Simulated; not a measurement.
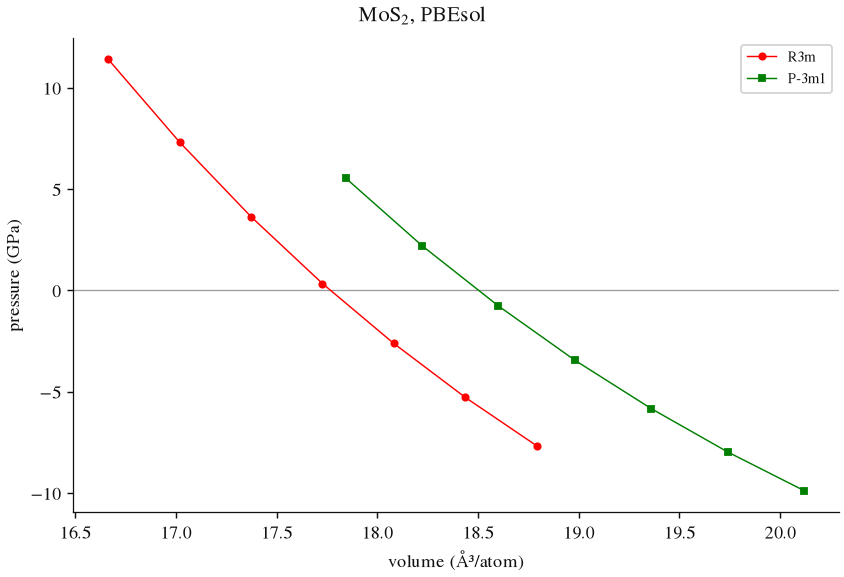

**Figure.** Pressure against volume, with one curve for each structure, for MoS₂.

Settings that differ: R3m: k mesh 10×10×10; P-3m1: k mesh 9×9×4.

The fitted equilibrium volumes, smallest first, are R3m 17.767, P-3m1 18.499 Å³/atom. The fitted bulk moduli, smallest first, are P-3m1 141.8, R3m 154.7 GPa. For R3m, the pressure falls from 11.41 GPa at volume 16.66 Å³/atom to −7.67 GPa at 18.79 Å³/atom, and changes sign near 17.77 Å³/atom. For P-3m1, the pressure falls from 5.55 GPa at volume 17.84 Å³/atom to −9.89 GPa at 20.12 Å³/atom, and changes sign near 18.50 Å³/atom.

How it was computed, with an electronic-structure code: plane-wave DFT, no spin polarisation; energies at scaled volumes of the given cell, shape and fractions fixed, counted from the fit's minimum, third-order Birch-Murnaghan fit. Level: PBEsol.

| setting | value |
| --- | --- |
| occupations | Fermi–Dirac |
| smearing width | 0.05 eV |
| potentials | built-in PAW |
| wave cutoff | 420 eV |
| density cutoff | 1680 eV |

Caveats: the atomic fractions, and in a volume scan the shape, are frozen while scaling, which makes layered, chain and framework solids too stiff.

Of two timed runs behind this (PBEsol equation of state; inputs of 3 atoms), the shorter needed 34 s of wall time and the longer 48 s, on 1 to 2 threads of Arm Neoverse V2 or Intel Xeon at 2.3 GHz. The hosts were shared, so the times are rough. The program was a development build.
